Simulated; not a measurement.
C$_{16}$H: geometry relaxation (part 3 of 3)

C$_{16}$H (slab, 17 atoms in the cell); DFT r2SCAN, scalar-relativistic, plane waves, PAW, no spin polarisation; cutoff 500 eV, 12×4×1 k-mesh, Gaussian smearing of 0.1 eV. The structure derives from a Materials Project entry. The input holds or restrains some coordinates.

Geometry of the input (Å; fractional positions):
```
2.4558  0.0000  0.0000
0.0000  7.0404  0.0000
0.0000  0.0000  26.7982
C  0.0000  0.2500  0.3172
C  0.5000  0.7500  0.3436
C  0.5000  0.2500  0.3436
C  0.0000  0.7500  0.3701
C  0.5000  0.2500  0.3965
C  0.0000  0.7500  0.4230
C  0.0000  0.2500  0.4230
C  0.5000  0.7500  0.4495
C  0.0000  0.2500  0.4764
C  0.5000  0.7500  0.5029
C  0.5000  0.2500  0.5023
C  0.0000  0.7500  0.5288
C  0.5000  0.2500  0.5573
C  0.0000  0.7500  0.5838
C  0.0000  0.2500  0.5804
C  0.5000  0.7500  0.6068
H  0.7500  0.0000  0.5709
```

Trajectory as extended XYZ, continued
```
17
Lattice="2.4558 0.0000 0.0000 0.0000 7.0404 0.0000 0.0000 0.0000 26.7982" Properties=species:S:1:pos:R:3:forces:R:3 step=6 energy=-4031.06156
C     0.0000    1.7601    8.5000   -0.0096  -0.0036   2.2710
C     1.2279    5.2803    9.2089    0.0021  -0.0123   1.8658
C     1.2279    1.7601    9.2089   -0.0298  -0.0727  -3.2846
C     0.0000    5.2803    9.9179    0.0016   0.0142  -3.0151
C     1.2279    1.7601   10.6268    0.0363  -0.1950   1.0549
C     0.0000    5.2803   11.3357   -0.0016   0.0250   1.3467
C     0.0000    1.7601   11.3357   -0.4584   0.6479  -0.9803
C     1.2279    5.2803   12.0446    0.0472  -0.0395  -0.3334
C    -0.0369    1.8819   12.7360   -0.1010   0.2820   0.0295
C     1.2325    5.2661   13.4743   -0.0055   0.0174  -0.0008
C     1.1779    1.9172   13.4306   -0.0018   0.0669  -0.4426
C     0.0055    5.2540   14.1669   -0.0183  -0.0673   0.0288
C     1.1403    1.6140   14.8096   -0.1739  -0.7784   0.5289
C     0.0071    5.2379   15.6371   -0.0112  -0.1499  -0.0794
C    -0.1062    1.2642   15.4032   -0.1152  -0.6558  -0.0492
C     1.2339    5.2789   16.2675    0.0123  -0.2538   0.1132
H     2.2064    0.4042   16.0661    0.8278   1.1758   0.9482
17
Lattice="2.4558 0.0000 0.0000 0.0000 7.0404 0.0000 0.0000 0.0000 26.7982" Properties=species:S:1:pos:R:3:forces:R:3 step=7 energy=-4031.33264
C     0.0000    1.7601    8.5000   -0.0063  -0.0054   2.2608
C     1.2279    5.2803    9.2089    0.0016  -0.0101   1.8671
C     1.2279    1.7601    9.2089   -0.0195  -0.0279  -3.2771
C     0.0000    5.2803    9.9179    0.0018   0.0062  -3.0250
C     1.2279    1.7601   10.6268    0.0240  -0.0467   1.1404
C     0.0000    5.2803   11.3357   -0.0020   0.0143   1.3792
C     0.0000    1.7601   11.3357   -0.2985   0.3744  -0.5991
C     1.2279    5.2803   12.0446    0.0449   0.0411  -0.2314
C    -0.0245    1.7895   12.7506   -0.0554   0.1995   0.0802
C     1.2321    5.2766   13.4776   -0.0048  -0.0978   0.0120
C     1.1950    1.7704   13.4519    0.0256  -0.0595  -0.3403
C     0.0051    5.2582   14.1725   -0.0099  -0.1405  -0.0193
C     1.1758    1.4183   14.8303   -0.1363  -0.2486   0.2997
C     0.0076    5.2074   15.6455   -0.0109  -0.2214  -0.1847
C    -0.0638    1.1148   15.4463   -0.1539  -0.8470  -0.0005
C     1.2348    5.2271   16.2783    0.0001  -0.2681   0.0915
H     2.2904    0.3291   16.2085    0.5992   1.3372   0.5461
17
Lattice="2.4558 0.0000 0.0000 0.0000 7.0404 0.0000 0.0000 0.0000 26.7982" Properties=species:S:1:pos:R:3:forces:R:3 step=8 energy=-4031.59077
C     0.0000    1.7601    8.5000   -0.0063  -0.0096   2.2502
C     1.2279    5.2803    9.2089    0.0015  -0.0124   1.8735
C     1.2279    1.7601    9.2089   -0.0202  -0.0276  -3.2642
C     0.0000    5.2803    9.9179    0.0011   0.0159  -3.0338
C     1.2279    1.7601   10.6268    0.0241  -0.0435   1.1296
C     0.0000    5.2803   11.3357   -0.0015   0.0362   1.3793
C     0.0000    1.7601   11.3357   -0.3042   0.4567  -0.6649
C     1.2279    5.2803   12.0446    0.0355  -0.0057  -0.2474
C    -0.0254    1.7924   12.7493   -0.0453   0.0214   0.0973
C     1.2312    5.2618   13.4771   -0.0070  -0.0762  -0.0046
C     1.1944    1.7556   13.4481    0.0634  -0.1916  -0.2735
C     0.0039    5.2358   14.1712   -0.0033  -0.1392  -0.0030
C     1.1743    1.3862   14.8226   -0.1069  -0.4397   0.4394
C     0.0065    5.1639   15.6422   -0.0237  -0.0482  -0.0697
C    -0.0639    1.0839   15.4399    0.1189  -0.1552   0.3228
C     1.2337    5.1769   16.2779    0.0050  -0.2382   0.0290
H     2.3490    0.4610   16.3394    0.2694   0.8592   0.0408
17
Lattice="2.4558 0.0000 0.0000 0.0000 7.0404 0.0000 0.0000 0.0000 26.7982" Properties=species:S:1:pos:R:3:forces:R:3 step=9 energy=-4031.75501
C     0.0000    1.7601    8.5000   -0.0042  -0.0088   2.2553
C     1.2279    5.2803    9.2089    0.0010  -0.0121   1.8870
C     1.2279    1.7601    9.2089   -0.0136  -0.0045  -3.2758
C     0.0000    5.2803    9.9179    0.0006   0.0262  -3.0492
C     1.2279    1.7601   10.6268    0.0160   0.0264   1.1814
C     0.0000    5.2803   11.3357   -0.0011   0.0673   1.3864
C     0.0000    1.7601   11.3357   -0.2042   0.3024  -0.4478
C     1.2279    5.2803   12.0446    0.0233  -0.0931  -0.2596
C    -0.0175    1.7501   12.7561   -0.0047  -0.1496   0.0678
C     1.2301    5.2384   13.4766   -0.0034  -0.0672   0.0008
C     1.2055    1.6838   13.4547    0.0569  -0.1801  -0.0325
C     0.0026    5.2004   14.1698   -0.0025  -0.0735   0.0325
C     1.1947    1.3369   14.8457   -0.0462  -0.0428   0.3211
C     0.0045    5.1124   15.6399   -0.0238  -0.0261   0.0169
C    -0.0385    1.1007   15.4918    0.0956  -0.3889   0.4173
C     1.2320    5.1027   16.2778    0.0075  -0.1406  -0.0580
H     2.4021    0.5924   16.4733    0.1030   0.7647  -0.4426
17
Lattice="2.4558 0.0000 0.0000 0.0000 7.0404 0.0000 0.0000 0.0000 26.7982" Properties=species:S:1:pos:R:3:forces:R:3 step=10 energy=-4031.84955
C     0.0000    1.7601    8.5000   -0.0021  -0.0081   2.2633
C     1.2279    5.2803    9.2089    0.0005  -0.0075   1.8940
C     1.2279    1.7601    9.2089   -0.0067   0.0202  -3.2902
C     0.0000    5.2803    9.9179    0.0003   0.0385  -3.0562
C     1.2279    1.7601   10.6268    0.0080   0.0847   1.2196
C     0.0000    5.2803   11.3357   -0.0005   0.0970   1.3928
C     0.0000    1.7601   11.3357   -0.1005   0.0451  -0.2985
C     1.2279    5.2803   12.0446    0.0110  -0.1817  -0.2430
C    -0.0087    1.7037   12.7597   -0.0012  -0.0503   0.0075
C     1.2289    5.2162   13.4764   -0.0007  -0.0269   0.0004
C     1.2168    1.6313   13.4586    0.0372  -0.1122   0.0285
C     0.0013    5.1699   14.1695   -0.0022  -0.0210   0.0117
C     1.2127    1.3394   14.8667   -0.0256  -0.0695   0.0795
C     0.0021    5.0703   15.6381   -0.0122  -0.0292   0.0576
C    -0.0176    1.1443   15.5224    0.0252  -0.1869   0.5857
C     1.2299    5.0423   16.2747    0.0043  -0.0727  -0.0716
H     2.4281    0.7648   16.5601    0.0656   0.4776  -0.5810
17
Lattice="2.4558 0.0000 0.0000 0.0000 7.0404 0.0000 0.0000 0.0000 26.7982" Properties=species:S:1:pos:R:3:forces:R:3 step=11 energy=-4031.89928
C     0.0000    1.7601    8.5000   -0.0008  -0.0067   2.2700
C     1.2279    5.2803    9.2089    0.0002  -0.0061   1.8955
C     1.2279    1.7601    9.2089   -0.0025   0.0299  -3.3004
C     0.0000    5.2803    9.9179    0.0002   0.0363  -3.0564
C     1.2279    1.7601   10.6268    0.0030   0.1028   1.2315
C     0.0000    5.2803   11.3357   -0.0003   0.0950   1.3956
C     0.0000    1.7601   11.3357   -0.0374  -0.0676  -0.2532
C     1.2279    5.2803   12.0446    0.0058  -0.1743  -0.2330
C    -0.0033    1.6897   12.7606    0.0003  -0.0214  -0.0156
C     1.2284    5.2166   13.4766   -0.0004  -0.0130   0.0026
C     1.2237    1.6204   13.4602    0.0169  -0.0509  -0.0191
C     0.0007    5.1708   14.1698   -0.0015  -0.0262   0.0103
C     1.2226    1.3844   14.8782   -0.0102  -0.0006   0.0182
C     0.0011    5.0637   15.6382   -0.0045  -0.0063   0.0336
C    -0.0061    1.2371   15.5436    0.0047  -0.0683   0.3043
C     1.2289    5.0252   16.2716    0.0005  -0.0364  -0.0414
H     2.4455    0.9601   16.5999    0.0263   0.2154  -0.2423
17
Lattice="2.4558 0.0000 0.0000 0.0000 7.0404 0.0000 0.0000 0.0000 26.7982" Properties=species:S:1:pos:R:3:forces:R:3 step=12 energy=-4031.92326
C     0.0000    1.7601    8.5000    0.0000  -0.0056   2.2733
C     1.2279    5.2803    9.2089    0.0000  -0.0050   1.8944
C     1.2279    1.7601    9.2089    0.0001   0.0351  -3.3066
C     0.0000    5.2803    9.9179    0.0001   0.0359  -3.0542
C     1.2279    1.7601   10.6268   -0.0001   0.1092   1.2393
C     0.0000    5.2803   11.3357   -0.0001   0.0966   1.3986
C     0.0000    1.7601   11.3357    0.0009  -0.1447  -0.2393
C     1.2279    5.2803   12.0446    0.0011  -0.1817  -0.2180
C     0.0001    1.6842   12.7609    0.0018  -0.0016   0.0035
C     1.2280    5.2142   13.4770   -0.0003  -0.0065  -0.0004
C     1.2280    1.6217   13.4616   -0.0031  -0.0055   0.0256
C     0.0001    5.1673   14.1701   -0.0004  -0.0026   0.0025
C     1.2281    1.4429   14.8898    0.0069   0.0055  -0.0082
C     0.0001    5.0566   15.6385    0.0016  -0.0092  -0.0078
C     0.0004    1.3379   15.5642   -0.0118   0.0082   0.0294
C     1.2281    5.0094   16.2689   -0.0020  -0.0059   0.0064
H     2.4552    1.1516   16.6332    0.0053   0.0780  -0.0380
17
Lattice="2.4558 0.0000 0.0000 0.0000 7.0404 0.0000 0.0000 0.0000 26.7982" Properties=species:S:1:pos:R:3:forces:R:3 step=13 energy=-4031.93501
C     0.0000    1.7601    8.5000    0.0000  -0.0049   2.2755
C     1.2279    5.2803    9.2089    0.0000  -0.0039   1.8964
C     1.2279    1.7601    9.2089    0.0000   0.0272  -3.3106
C     0.0000    5.2803    9.9179    0.0000   0.0322  -3.0558
C     1.2279    1.7601   10.6268    0.0000   0.0814   1.2405
C     0.0000    5.2803   11.3357    0.0000   0.0874   1.3999
C     0.0000    1.7601   11.3357    0.0002  -0.1168  -0.2540
C     1.2279    5.2803   12.0446    0.0000  -0.1609  -0.2154
C     0.0000    1.7033   12.7614   -0.0006  -0.0008   0.0047
C     1.2279    5.2201   13.4772    0.0000   0.0040   0.0033
C     1.2279    1.6581   13.4632    0.0008  -0.0056  -0.0086
C     0.0000    5.1775   14.1707   -0.0001  -0.0003   0.0055
C     1.2279    1.5351   14.8960    0.0002  -0.0012   0.0350
C     0.0000    5.0732   15.6395    0.0000   0.0140   0.0060
C     0.0001    1.4659   15.5750   -0.0016   0.0170   0.0219
C     1.2279    5.0274   16.2699    0.0001   0.0011  -0.0071
H     2.4557    1.3506   16.6537    0.0010   0.0303  -0.0372
17
Lattice="2.4558 0.0000 0.0000 0.0000 7.0404 0.0000 0.0000 0.0000 26.7982" Properties=species:S:1:pos:R:3:forces:R:3 step=14 energy=-4031.94057
C     0.0000    1.7601    8.5000    0.0000  -0.0036   2.2763
C     1.2279    5.2803    9.2089    0.0000  -0.0022   1.8960
C     1.2279    1.7601    9.2089    0.0001   0.0196  -3.3123
C     0.0000    5.2803    9.9179    0.0000   0.0208  -3.0552
C     1.2279    1.7601   10.6268   -0.0001   0.0562   1.2458
C     0.0000    5.2803   11.3357    0.0000   0.0590   1.4046
C     0.0000    1.7601   11.3357    0.0016  -0.0960  -0.2398
C     1.2279    5.2803   12.0446   -0.0004  -0.0994  -0.1993
C     0.0001    1.7207   12.7624    0.0015  -0.0011   0.0165
C     1.2279    5.2395   13.4783    0.0001  -0.0008  -0.0012
C     1.2281    1.6917   13.4654    0.0004  -0.0008   0.0393
C    -0.0001    5.2091   14.1726    0.0002  -0.0059  -0.0010
C     1.2283    1.6236   14.9039   -0.0021   0.0172   0.0296
C    -0.0001    5.1292   15.6431   -0.0007   0.0079   0.0007
C     0.0005    1.5903   15.5868    0.0028   0.0150   0.0314
C     1.2278    5.0906   16.2737    0.0008   0.0154  -0.0041
H     2.4569    1.5417   16.6730   -0.0042  -0.0014  -0.1269
17
Lattice="2.4558 0.0000 0.0000 0.0000 7.0404 0.0000 0.0000 0.0000 26.7982" Properties=species:S:1:pos:R:3:forces:R:3 step=15 energy=-4031.94289
C     0.0000    1.7601    8.5000    0.0000  -0.0021   2.2774
C     1.2279    5.2803    9.2089    0.0000  -0.0014   1.8955
C     1.2279    1.7601    9.2089   -0.0001   0.0092  -3.3138
C     0.0000    5.2803    9.9179    0.0000   0.0138  -3.0547
C     1.2279    1.7601   10.6268    0.0001   0.0249   1.2474
C     0.0000    5.2803   11.3357    0.0000   0.0393   1.4056
C     0.0000    1.7601   11.3357   -0.0019  -0.0466  -0.2379
C     1.2279    5.2803   12.0446    0.0000  -0.0662  -0.1970
C    -0.0002    1.7425   12.7629    0.0026   0.0000   0.0136
C     1.2279    5.2529   13.4786   -0.0001   0.0006   0.0024
C     1.2277    1.7302   13.4664    0.0006   0.0029   0.0337
C     0.0000    5.2326   14.1734    0.0004   0.0037   0.0026
C     1.2278    1.7037   14.9061   -0.0042  -0.0011   0.0247
C     0.0000    5.1794   15.6453   -0.0015   0.0133   0.0009
C    -0.0002    1.6914   15.5896    0.0064  -0.0043   0.0299
C     1.2279    5.1534   16.2767    0.0012   0.0132  -0.0117
H     2.4562    1.6737   16.6765   -0.0035   0.0009  -0.1185
17
Lattice="2.4558 0.0000 0.0000 0.0000 7.0404 0.0000 0.0000 0.0000 26.7982" Properties=species:S:1:pos:R:3:forces:R:3 step=16 energy=-4031.94420
C     0.0000    1.7601    8.5000    0.0000  -0.0002   2.2771
C     1.2279    5.2803    9.2089    0.0000   0.0001   1.8951
C     1.2279    1.7601    9.2089    0.0001   0.0032  -3.3139
C     0.0000    5.2803    9.9179    0.0000   0.0006  -3.0550
C     1.2279    1.7601   10.6268   -0.0001   0.0079   1.2476
C     0.0000    5.2803   11.3357    0.0000   0.0026   1.4080
C     0.0000    1.7601   11.3357    0.0015  -0.0224  -0.2399
C     1.2279    5.2803   12.0446   -0.0001  -0.0031  -0.1926
C     0.0001    1.7544   12.7629    0.0018   0.0052   0.0095
C     1.2279    5.2783   13.4790   -0.0003   0.0031   0.0116
C     1.2281    1.7519   13.4664   -0.0008  -0.0004   0.0374
C     0.0000    5.2769   14.1743    0.0005  -0.0071   0.0144
C     1.2282    1.7514   14.9064   -0.0031   0.0150   0.0118
C     0.0000    5.2705   15.6479   -0.0007  -0.0053  -0.0128
C     0.0003    1.7544   15.5897    0.0043   0.0108   0.0320
C     1.2279    5.2658   16.2801    0.0006   0.0074  -0.0246
H     2.4567    1.7646   16.6763   -0.0036  -0.0171  -0.1057
17
Lattice="2.4558 0.0000 0.0000 0.0000 7.0404 0.0000 0.0000 0.0000 26.7982" Properties=species:S:1:pos:R:3:forces:R:3 step=17 energy=-4031.94459
C     0.0000    1.7601    8.5000    0.0000   0.0002   2.2781
C     1.2279    5.2803    9.2089    0.0000  -0.0001   1.8949
C     1.2279    1.7601    9.2089    0.0000  -0.0008  -3.3150
C     0.0000    5.2803    9.9179    0.0000  -0.0002  -3.0542
C     1.2279    1.7601   10.6268   -0.0001  -0.0028   1.2462
C     0.0000    5.2803   11.3357    0.0000  -0.0005   1.4064
C     0.0000    1.7601   11.3357    0.0006   0.0040  -0.2478
C     1.2279    5.2803   12.0446    0.0000  -0.0008  -0.1967
C     0.0001    1.7621   12.7627    0.0005  -0.0007  -0.0016
C     1.2279    5.2805   13.4789   -0.0002  -0.0003   0.0053
C     1.2280    1.7637   13.4660   -0.0005   0.0053   0.0117
C     0.0000    5.2808   14.1740    0.0003   0.0042   0.0138
C     1.2280    1.7684   14.9049   -0.0016  -0.0065   0.0030
C     0.0000    5.2825   15.6472   -0.0003   0.0002  -0.0044
C     0.0001    1.7704   15.5871    0.0023  -0.0059   0.0183
C     1.2279    5.2833   16.2794    0.0002   0.0001  -0.0214
H     2.4561    1.7722   16.6718   -0.0012   0.0039  -0.0366
17
Lattice="2.4558 0.0000 0.0000 0.0000 7.0404 0.0000 0.0000 0.0000 26.7982" Properties=species:S:1:pos:R:3:forces:R:3 step=18 energy=-4031.94465
C     0.0000    1.7601    8.5000    0.0000   0.0000   2.2778
C     1.2279    5.2803    9.2089    0.0000  -0.0001   1.8947
C     1.2279    1.7601    9.2089    0.0000  -0.0002  -3.3148
C     0.0000    5.2803    9.9179    0.0000   0.0003  -3.0534
C     1.2279    1.7601   10.6268    0.0000  -0.0006   1.2456
C     0.0000    5.2803   11.3357    0.0000   0.0005   1.4044
C     0.0000    1.7601   11.3357   -0.0001   0.0020  -0.2506
C     1.2279    5.2803   12.0446    0.0000  -0.0014  -0.2011
C     0.0000    1.7605   12.7626    0.0000  -0.0001  -0.0025
C     1.2279    5.2799   13.4787   -0.0001   0.0006  -0.0017
C     1.2279    1.7607   13.4658   -0.0002  -0.0030   0.0017
C     0.0000    5.2797   14.1737    0.0001   0.0001   0.0059
C     1.2279    1.7605   14.9044   -0.0006   0.0008  -0.0017
C     0.0000    5.2793   15.6463   -0.0001   0.0018   0.0034
C    -0.0001    1.7604   15.5863    0.0011   0.0013   0.0011
C     1.2279    5.2794   16.2781    0.0001  -0.0011  -0.0084
H     2.4558    1.7606   16.6700   -0.0003  -0.0009  -0.0002
```

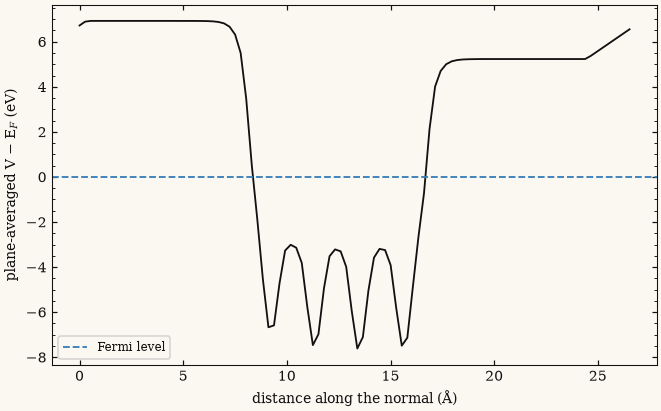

Fig. 1: Plane average of the electrostatic potential energy of an electron across the cell, from the Fermi level. The vacuum level lies 5.23 eV above the Fermi level on the upper side and 6.92 eV on the lower.

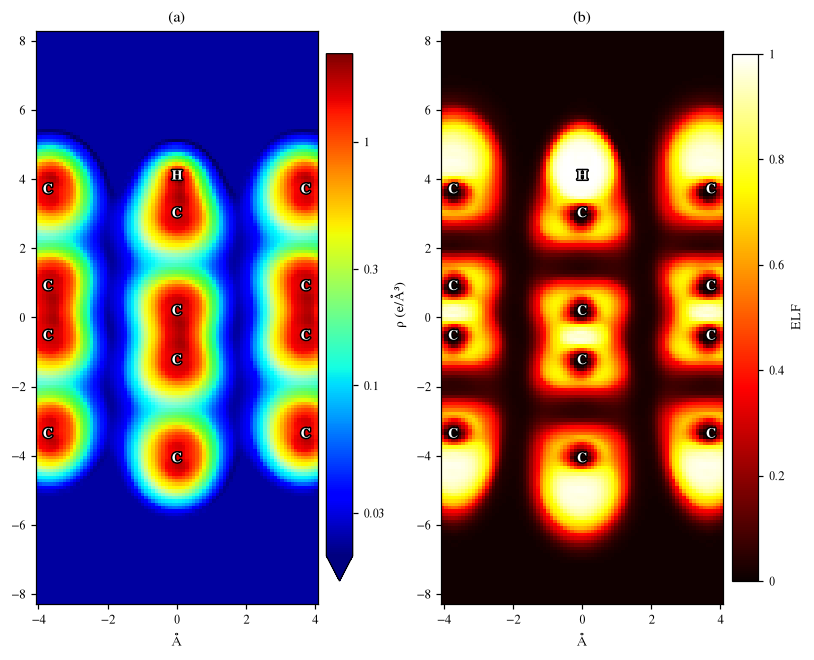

Fig. 2: (a) valence pseudo-density; (b) ELF on the (11̄0) plane of the calculation cell, a cut from vacuum to vacuum. Atoms in the plane: C and H. C–C (1.43 Å): the density is about 2 e/Å³ at the midpoint; the ELF peaks at about 0.95 between the atoms (localised, shared-pair bonding). The density dies away to nearly zero in the vacuum. The plotted fields are those of the smooth pseudo-waves, so they aren't physical inside the PAW spheres.

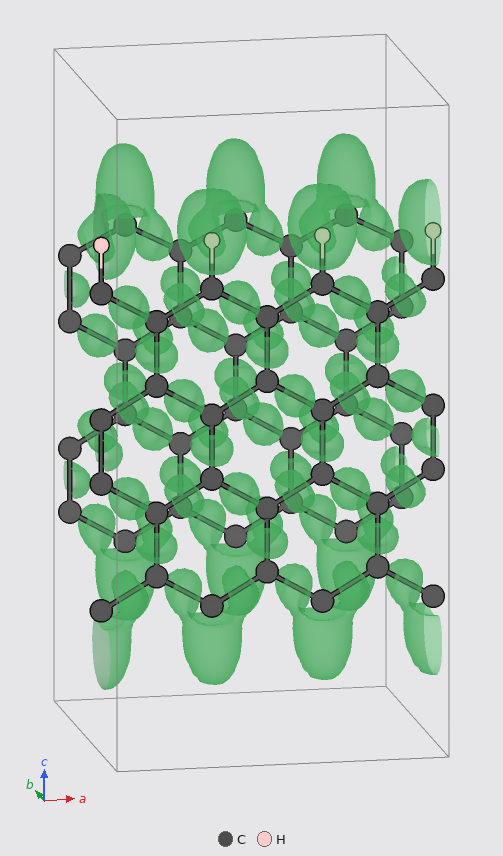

Fig. 3: Isosurface of the ELF at 0.75 (green), seen at an oblique angle. Core shells and regions of very low density are left out. Sticks mark near contacts.

Key numbers

```json
{"quantity": "outcome", "value": "converged under the restraints of the input"}
{"quantity": "electrons treated", "value": "65"}
{"quantity": "free energy", "value": "−4031.9447 eV"}
{"quantity": "work function, top face", "value": "5.23 eV"}
{"quantity": "work function, bottom face", "value": "6.92 eV"}
{"quantity": "Fermi energy", "value": "−2.164 eV"}
{"quantity": "gap on the k-point mesh", "value": "none (metallic)"}
{"quantity": "final volume", "value": "463.33 Å³"}
{"quantity": "work function (upper face)", "value": "5.23 eV"}
{"quantity": "largest force (length of the vector) at the end, held atoms and coordinates included", "value": "3.315 eV/Å"}
{"quantity": "hardware", "value": "2 threads of Intel Xeon @ 2.50GHz (Skylake/Cascade Lake), 192 GiB of memory available, shared host"}
{"quantity": "wall time", "value": "23 min (CPU time 46 min)"}
{"quantity": "peak memory", "value": "1.9 GiB"}
```

Notes

Warnings of the run: the exchange-correlation potential is rough where the density is thin.
